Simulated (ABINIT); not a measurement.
# V (Im-3m) in ABINIT: reference runs

Aim: a first look at V with PBE, on the cell as given and on a disturbed one.

Program: ABINIT 10.8.3 (patched build). These are calculated values, not measurements. Logs are shortened: lines on timing, memory, paths and dates and some standing lists are left out, and cuts for length are marked. The log counts tension as positive stress, the text compression.

## (1) The structure

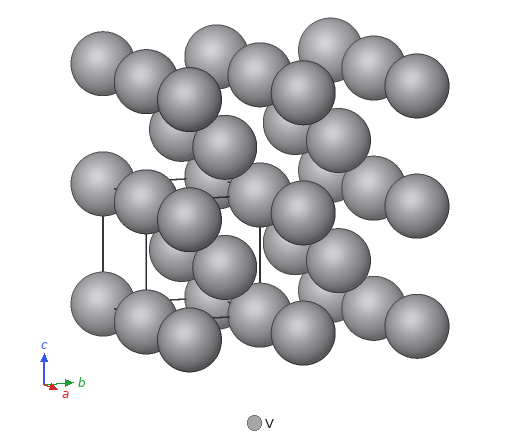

The structure, seen slightly off an axis (vanadium grey).

## (2) Single point, PBE, collinear spin, ferromagnetic start

Contents of run.abi:

```
# Pseudopotentials
pp_dirpath "./"
pseudos "V.GGA_PBE-JTH.xml"

# Structure
structure "poscar:POSCAR"
natom 1

# Plane-wave basis
ecut 408.170794 eV
pawecutdg 30.0

# k points
kptopt 1
ngkpt 12 12 12
nshiftk 1
shiftk 0.0 0.0 0.0

# Exchange and correlation
ixc 11

# Bands and occupations
nband 11
occopt 3
tsmear 0.00183747

# Spin
nsppol 2
spinat
     0.0000000000     0.0000000000     2.0000000000

# SCF cycle
nstep 100
tolvrs 1.0e-9

# Output
iomode 3
prtwf 0
prtden 0
prteig 0
prtebands 0
```

Contents of POSCAR:

```
V
1.0
   -1.5143500000      1.5143500000      1.5143500000
    1.5143500000     -1.5143500000      1.5143500000
    1.5143500000      1.5143500000     -1.5143500000
V
1
Direct
    0.0000000000      0.0000000000      0.0000000000  V
```

Potentials or basis: JTH PAW PBE v2.0.

Started as:

```bash
$ abinit run.abi > log 2>&1
```

run.abo:

```text
.Version 10.8.3 of ABINIT
 Symmetries : space group Im -3 m (#229); Bravais cI (body-center cubic)
================================================================================
 Values of the parameters that define the memory need of the present run
     intxc =       0    ionmov =       0      iscf =      17    lmnmax =      18
     lnmax =       6     mgfft =      18  mpssoang =       3    mqgrid =    3001
     natom =       1  nloc_mem =       2    nspden =       2   nspinor =       1
    nsppol =       2      nsym =      48    n1xccc =       1    ntypat =       1
    occopt =       3   xclevel =       2
       mpw =         276          nfft =        5832          nkpt =          72
 PAW method is used; the additional fine FFT grid is defined by:
   mgfftf=        27    nfftf =     19683
================================================================================
================================================================================

--------------------------------------------------------------------------------
------------- Echo of variables that govern the present computation ------------
--------------------------------------------------------------------------------
 -outvars: echo values of preprocessed input variables --------
            acell      1.0000000000E+00  1.0000000000E+00  1.0000000000E+00 Bohr
              amu      5.09415000E+01
             ecut      1.50000000E+01 Hartree
                       outvar_i_n : Printing only first  50 k-points.
              ixc          11
                       outvar_i_n : Printing only first  50 k-points.
         kptrlatt       12    0    0      0   12    0      0    0   12
          kptrlen      5.94794580E+01
            natom           1
            nband          11
            ngfft          18      18      18
          ngfftdg          27      27      27
             nkpt          72
           nspden           2
           nsppol           2
            nstep         100
             nsym          48
           ntypat           1
                       prtocc : prtvol=0, do not print more k-points.
                       1.000000  1.000000  1.000000  1.000000  1.000000  1.000000
                       1.000000  0.000000  0.000000  0.000000  0.000000
                       1.000000  1.000000  1.000000  1.000000  1.000000  1.000000
                       1.000000  0.000000  0.000000  0.000000  0.000000
                       1.000000  1.000000  1.000000  1.000000  1.000000  1.000000
                       1.000000  0.000000  0.000000  0.000000  0.000000
                       1.000000  1.000000  1.000000  1.000000  1.000000  1.000000
                       1.000000  0.000000  0.000000  0.000000  0.000000
                       1.000000  1.000000  1.000000  1.000000  1.000000  1.000000
                       1.000000  0.000000  0.000000  0.000000  0.000000
                       1.000000  1.000000  1.000000  1.000000  1.000000  1.000000
                       1.000000  0.000000  0.000000  0.000000  0.000000
                       1.000000  1.000000  1.000000  1.000000  1.000000  1.000000
                       1.000000  0.000000  0.000000  0.000000  0.000000
                       1.000000  1.000000  1.000000  1.000000  1.000000  1.000000
                       1.000000  0.000000  0.000000  0.000000  0.000000
                       1.000000  1.000000  1.000000  1.000000  1.000000  1.000000
[... 68 lines left out ...]
                       0.000000  0.000000  0.000000  0.000000  0.000000
                       1.000000  1.000000  1.000000  1.000000  1.000000  1.000000
                       0.000000  0.000000  0.000000  0.000000  0.000000
                       1.000000  1.000000  1.000000  1.000000  1.000000  1.000000
                       0.000000  0.000000  0.000000  0.000000  0.000000
                       1.000000  1.000000  1.000000  1.000000  1.000000  1.000000
                       0.000000  0.000000  0.000000  0.000000  0.000000
                       1.000000  1.000000  1.000000  1.000000  1.000000  1.000000
                       0.000000  0.000000  0.000000  0.000000  0.000000
                       1.000000  1.000000  1.000000  1.000000  1.000000  1.000000
                       0.000000  0.000000  0.000000  0.000000  0.000000
                       1.000000  1.000000  1.000000  1.000000  1.000000  1.000000
                       0.000000  0.000000  0.000000  0.000000  0.000000
                       1.000000  1.000000  1.000000  1.000000  1.000000  1.000000
                       0.000000  0.000000  0.000000  0.000000  0.000000
                       prtocc : prtvol=0, do not print more k-points.
           occopt           3
        pawecutdg      3.00000000E+01 Hartree
         pawxcdev           0
           prtden           0
        prtebands           0
           prteig           0
            prtwf           0
            rprim     -2.8617067588E+00  2.8617067588E+00  2.8617067588E+00
                       2.8617067588E+00 -2.8617067588E+00  2.8617067588E+00
                       2.8617067588E+00  2.8617067588E+00 -2.8617067588E+00
          spgroup         229
           spinat      0.0000000000E+00  0.0000000000E+00  2.0000000000E+00
           tolvrs      1.00000000E-09
           tsmear      1.83747000E-03 Hartree
            typat      1
           useylm           1
                       outvars : Printing only first  50 k-points.
            znucl       23.00000

================================================================================

 chkinp: Checking input parameters for consistency.

================================================================================
== DATASET  1 ==================================================================

--- !DatasetInfo
iteration_state: {dtset: 1, }
dimensions: {natom: 1, nkpt: 72, mband: 11, nsppol: 2, nspinor: 1, nspden: 2, mpw: 276, }
cutoff_energies: {ecut:  15.0, pawecutdg:  30.0, }
[... 50 lines left out ...]
 ETOT  5  -72.072684324773    -6.338E-04 8.431E-03 1.855E-02 8.642E-02 7.995E-02
 ETOT  6  -72.072898134011    -2.138E-04 7.136E-04 3.416E-03 1.373E-02 6.622E-02
 ETOT  7  -72.072901409862    -3.276E-06 1.201E-04 2.800E-04 1.156E-02 5.465E-02
 ETOT  8  -72.072905351743    -3.942E-06 2.954E-04 1.058E-04 1.145E-02 4.320E-02
 ETOT  9  -72.072907907268    -2.556E-06 5.378E-05 1.650E-04 1.458E-02 2.862E-02
 ETOT 10  -72.072909095876    -1.189E-06 7.939E-05 2.896E-05 1.531E-02 1.331E-02
 ETOT 11  -72.072909562893    -4.670E-07 5.744E-05 1.677E-06 1.115E-02 2.160E-03
 ETOT 12  -72.072909569038    -6.145E-09 1.115E-04 5.187E-07 3.775E-03 1.615E-03
 ETOT 13  -72.072909577409    -8.370E-09 6.127E-05 1.863E-08 1.793E-03 1.782E-04
 ETOT 14  -72.072909577587    -1.784E-10 1.317E-04 1.482E-10 1.965E-04 1.832E-05

 At SCF step   14       nres2   =  1.48E-10 < tolvrs=  1.00E-09 =>converged.

 Cartesian components of stress tensor (hartree/bohr^3)
  sigma(1 1)=  1.65360457E-04  sigma(3 2)=  0.00000000E+00
  sigma(2 2)=  1.65360457E-04  sigma(3 1)=  0.00000000E+00
  sigma(3 3)=  1.65360457E-04  sigma(2 1)=  0.00000000E+00

--- !ResultsGS
iteration_state: {dtset: 1, }
comment   : Summary of ground state results
lattice_vectors:
- [ -2.8617068,   2.8617068,   2.8617068, ]
- [  2.8617068,  -2.8617068,   2.8617068, ]
- [  2.8617068,   2.8617068,  -2.8617068, ]
lattice_lengths: [   4.95662,    4.95662,    4.95662, ]
lattice_angles: [109.471, 109.471, 109.471, ] # degrees, (23, 13, 12)
lattice_volume:   9.3742251E+01
convergence: {deltae: -1.784E-10, res2:  1.482E-10, residm:  1.317E-04, diffor: null, }
etotal    :  -7.20729096E+01
entropy   :   0.00000000E+00
fermie    :   3.62501298E-01
cartesian_stress_tensor: # hartree/bohr^3
- [  1.65360457E-04,   0.00000000E+00,   0.00000000E+00, ]
- [  0.00000000E+00,   1.65360457E-04,   0.00000000E+00, ]
- [  0.00000000E+00,   0.00000000E+00,   1.65360457E-04, ]
pressure_GPa:  -4.8651E+00
xred      :
- [  0.0000E+00,   0.0000E+00,   0.0000E+00,  V]
cartesian_forces: # hartree/bohr
- [ -0.00000000E+00,  -0.00000000E+00,  -0.00000000E+00, ]
force_length_stats: {min:   0.00000000E+00, max:   0.00000000E+00, mean:   0.00000000E+00, }
...

 Integrated electronic and magnetization densities in atomic spheres:
 ------------------------------------------------------------------------------------------------------------
 Radius=ratsph(iatom), smearing ratsm=  0.0000. Diff(up-dn)=approximate z local magnetic moment.
    Atom    Radius    up_density   dn_density  Total(up+dn)  Diff(up-dn)
    1  V   2.21063     5.606116     5.606134     11.212250    -0.000018
 ------------------------------------------------------------------------------------------------------------
  Sum:                 5.606116     5.606134     11.212250    -0.000018
 Total magnetization (from the atomic spheres):               -0.000018
 Total magnetization (exact up - dn):                         -0.000023

================================================================================

 ----iterations are completed or convergence reached----

 Mean square residual over all n,k,spin=   10.959E-08; max=  13.166E-05
 reduced coordinates (array xred) for    1 atoms
       0.000000000000      0.000000000000      0.000000000000
 rms dE/dt=  0.0000E+00; max dE/dt=  0.0000E+00; dE/dt below (all hartree)
    1       0.000000000000      0.000000000000      0.000000000000

 cartesian coordinates (angstrom) at end:
    1      0.00000000000000     0.00000000000000     0.00000000000000

 cartesian forces (hartree/bohr) at end:
    1     -0.00000000000000    -0.00000000000000    -0.00000000000000
 frms,max,avg= 0.0000000E+00 0.0000000E+00   0.000E+00  0.000E+00  0.000E+00 h/b

 cartesian forces (eV/Angstrom) at end:
    1     -0.00000000000000    -0.00000000000000    -0.00000000000000
 frms,max,avg= 0.0000000E+00 0.0000000E+00   0.000E+00  0.000E+00  0.000E+00 e/A
 length scales=  1.000000000000  1.000000000000  1.000000000000 bohr
              =  0.529177210544  0.529177210544  0.529177210544 angstroms
 Fermi (or HOMO) energy (hartree) =   0.36250   Average Vxc (hartree)=  -0.44524
 Magnetization (Bohr magneton)=  2.28794266E-05
 Total spin up =  6.49998856E+00   Total spin down =  6.50001144E+00
 Eigenvalues (hartree) for nkpt=  72  k points, SPIN UP:
 kpt#   1, nband= 11, wtk=  0.00058, kpt=  0.0000  0.0000  0.0000 (reduced coord)
  -1.98025   -1.00060   -1.00060   -1.00060    0.12266    0.37769    0.37769    0.37769
   0.44868    0.44868    1.10929
      occupation numbers for kpt#   1
   1.00000    1.00000    1.00000    1.00000    1.00000    0.00026    0.00026    0.00026
   0.00000    0.00000    0.00000
 prteigrs : prtvol=0 or 1, do not print more k-points.

 Eigenvalues (hartree) for nkpt=  72  k points, SPIN DOWN:
 kpt#   1, nband= 11, wtk=  0.00058, kpt=  0.0000  0.0000  0.0000 (reduced coord)
  -1.98025   -1.00060   -1.00060   -1.00060    0.12266    0.37768    0.37768    0.37768
   0.44868    0.44868    1.10929
      occupation numbers for kpt#   1
   1.00000    1.00000    1.00000    1.00000    1.00000    0.00026    0.00026    0.00026
   0.00000    0.00000    0.00000
 prteigrs : prtvol=0 or 1, do not print more k-points.

--- !EnergyTerms
iteration_state     : {dtset: 1, }
comment             : Components of total free energy in Hartree
kinetic             :  9.86922718412410E+00
hartree             :  1.39699499190865E+01
xc                  : -3.82120585945120E+00
Ewald energy        : -5.37293392380667E+01
psp_core            :  3.08417191282827E+00
local_psp           : -4.40349713888927E+01
PAW spherical_terms :  2.58992462419514E+00
internal            : -7.20722428461766E+01
'-kT*entropy'       : -6.60446765538794E-04
total_energy        : -7.20729032929422E+01
total_energy_eV     : -1.96120360937349E+03
...

--- !EnergyTermsDC
iteration_state     : {dtset: 1, }
comment             : '"Double-counting" decomposition of free energy'
band_energy         : -8.50170799692956E+00
Ewald energy        : -5.37293392380667E+01
psp_core            :  3.08417191282827E+00
xc_dc               : -1.29932543465692E+01
PAW spherical_terms :  6.78805379156051E-02
internal            : -7.20722491308216E+01
'-kT*entropy'       : -6.60446765538794E-04
total_energy_dc     : -7.20729095775872E+01
total_energy_dc_eV  : -1.96120378038739E+03
...

--- !EnergyTermsWithPAWCore
iteration_state     : {dtset: 1, }
comment             : 'Components of total free energy, including PAW core contributions'
Total energy        : -9.49312623207051E+02
Total energy DC     : -9.49312629491696E+02
Total energy (eV)   : -2.58321124582725E+04
Total energy DC (eV): -2.58321126292864E+04
...

 Cartesian components of stress tensor (hartree/bohr^3)
  sigma(1 1)=  1.65360457E-04  sigma(3 2)=  0.00000000E+00
  sigma(2 2)=  1.65360457E-04  sigma(3 1)=  0.00000000E+00
  sigma(3 3)=  1.65360457E-04  sigma(2 1)=  0.00000000E+00

-Cartesian components of stress tensor (GPa)         [Pressure= -4.8651E+00 GPa]
- sigma(1 1)=  4.86507261E+00  sigma(3 2)=  0.00000000E+00
- sigma(2 2)=  4.86507261E+00  sigma(3 1)=  0.00000000E+00
- sigma(3 3)=  4.86507261E+00  sigma(2 1)=  0.00000000E+00

== END DATASET(S) ==============================================================
================================================================================

 -outvars: echo values of variables after computation  --------
            acell      1.0000000000E+00  1.0000000000E+00  1.0000000000E+00 Bohr
           etotal     -7.2072909578E+01
            fcart     -0.0000000000E+00 -0.0000000000E+00 -0.0000000000E+00
            rprim     -2.8617067588E+00  2.8617067588E+00  2.8617067588E+00
                       2.8617067588E+00 -2.8617067588E+00  2.8617067588E+00
                       2.8617067588E+00  2.8617067588E+00 -2.8617067588E+00
           strten      1.6536045701E-04  1.6536045701E-04  1.6536045701E-04
                       0.0000000000E+00  0.0000000000E+00  0.0000000000E+00
 Calculation completed.
```

Wall time 16 s (1 thread of Arm Neoverse V1, shared host); peak memory 0.11 GiB.

Results:

```
Free energy                                           : -1961.2038 eV
Pressure                                              : -4.9 GPa
Band gap on the k mesh                                : none (metal or under the smearing width)
Net moment                                            : 0.00 μB per cell
Valence electrons inside the program's atomic spheres : V 11.21 (radii [1.1698] Å)
```

Levels at points of the mesh, in eV from the Fermi level:
Spin up:
| k point | band 2 | band 3 | band 4 | band 5 | band 6 | band 7 | band 8 | band 9 | band 10 | band 11 |
| --- | --- | --- | --- | --- | --- | --- | --- | --- | --- | --- |
| (0.00, 0.00, 0.00) | -37.09 | -37.09 | -37.09 | -6.53 | 0.41 | 0.41 | 0.41 | 2.35 | 2.35 | 20.32 |
| (0.50, 0.00, 0.00) | -37.91 | -37.35 | -37.10 | -3.06 | -1.06 | 1.54 | 2.34 | 2.69 | 3.96 | 9.79 |
| (0.50, 0.50, 0.50) | -37.65 | -37.65 | -37.65 | -2.84 | -2.84 | 3.59 | 3.59 | 3.59 | 9.92 | 9.92 |
Spin down:
```csv
k point,band 3,band 4,band 5,band 6,band 7,band 8,band 9,band 10
"(0.00, 0.00, 0.00)",-37.09,-37.09,-6.53,0.41,0.41,0.41,2.35,2.35
"(0.50, 0.00, 0.00)",-37.35,-37.10,-3.06,-1.06,1.54,2.34,2.69,3.96
"(0.50, 0.50, 0.50)",-37.65,-37.65,-2.84,-2.84,3.59,3.59,3.59,9.92
```

## (3) Single point, PBE, collinear spin, ferromagnetic start (cell strained at random at fixed volume)

run.abi, as its differences from that of step 2:

```diff
@@ -5,4 +5,16 @@
 # Structure
-structure "poscar:POSCAR"
+acell 3*1.0 Angstrom
+rprim
+    -1.5169890000     1.5201330000     1.5775550000
+     1.4987350000    -1.4780690000     1.5172360000
+     1.5065820000     1.4676620000    -1.5354910000
+ntypat 1
+znucl 23
 natom 1
+typat 1
+xcart
+    -0.0199253560     0.0134702246     0.0471262065
+chkprim 0
+chksymtnons 0
+tolsym 1.0e-6
 
@@ -38,4 +50,7 @@
 prtwf 0
-prtden 0
 prteig 0
 prtebands 0
+prtden 1
+prtvha 1
+prtvclmb 1
+prtpot 1
```

Potentials or basis: JTH PAW PBE v2.0.

Started as:

```bash
$ abinit run.abi > log 2>&1
```

Wall time 2.7 min (1 thread of Arm Neoverse V1, shared host); peak memory 0.25 GiB.

It converged, with:

* Free energy: -1961.2000 eV
* Pressure: -4.8 GPa
* Band gap on the k mesh: none (metal or under the smearing width)
* Net moment: 0.00 μB per cell
* Valence electrons inside the program's atomic spheres: V 11.21 (radii [1.1698] Å)

Stress tensor (GPa, compression positive):
```
-4.04  0.03  0.34
 0.03 -3.63 -0.43
 0.34 -0.43 -6.76
```

Levels at points of the mesh, in eV from the Fermi level:
Spin up:
```
           k point  band 3  band 4  band 5  band 6  band 7  band 8  band 9  band 10  band 11
(0.00, 0.00, 0.00)  -37.10  -37.07   -6.54    0.24    0.32    0.65    2.20     2.47    19.74
(0.50, 0.00, 0.00)  -37.32  -37.08   -3.08   -1.05    1.24    2.30    2.79     3.85     9.47
(0.00, 0.50, 0.00)  -37.37  -37.10   -3.06   -0.93    1.52    2.14    2.62     3.97     9.78
(0.50, 0.50, 0.00)  -37.36  -37.12   -3.08   -1.27    1.64    2.53    2.78     3.95     9.91
(0.00, 0.00, 0.50)  -37.38  -37.12   -3.08   -1.26    1.76    2.49    2.74     4.00    10.03
(0.50, 0.00, 0.50)  -37.34  -37.09   -3.07   -0.97    1.32    2.22    2.70     3.89     9.56
(0.00, 0.50, 0.50)  -37.38  -37.13   -3.06   -0.95    1.70    2.12    2.60     4.02     9.97
(0.50, 0.50, 0.50)  -37.65  -37.62   -2.90   -2.81    3.40    3.61    3.71     9.22    10.16
```
Spin down:
```
           k point  band 5  band 6  band 7  band 8  band 9  band 10
(0.00, 0.00, 0.00)   -6.54    0.24    0.32    0.65    2.20     2.47
(0.50, 0.00, 0.00)   -3.08   -1.05    1.24    2.30    2.79     3.85
(0.00, 0.50, 0.00)   -3.06   -0.93    1.52    2.14    2.62     3.97
(0.50, 0.50, 0.00)   -3.08   -1.27    1.64    2.53    2.78     3.95
(0.00, 0.00, 0.50)   -3.08   -1.26    1.76    2.49    2.74     4.00
(0.50, 0.00, 0.50)   -3.07   -0.96    1.32    2.22    2.70     3.89
(0.00, 0.50, 0.50)   -3.06   -0.95    1.70    2.12    2.60     4.02
(0.50, 0.50, 0.50)   -2.90   -2.81    3.40    3.61    3.71     9.22
```

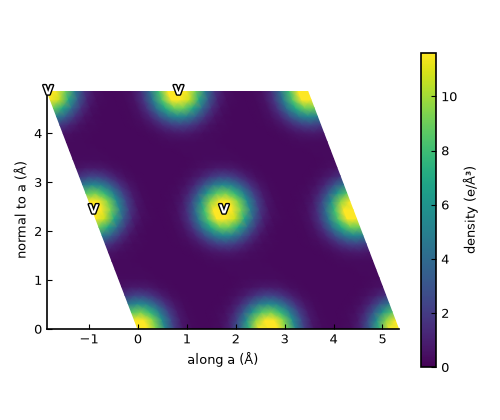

Electron density as the program wrote it (valence pseudo-density with compensation charges) in the ac plane at y = 0.005 (fractional), which holds V.
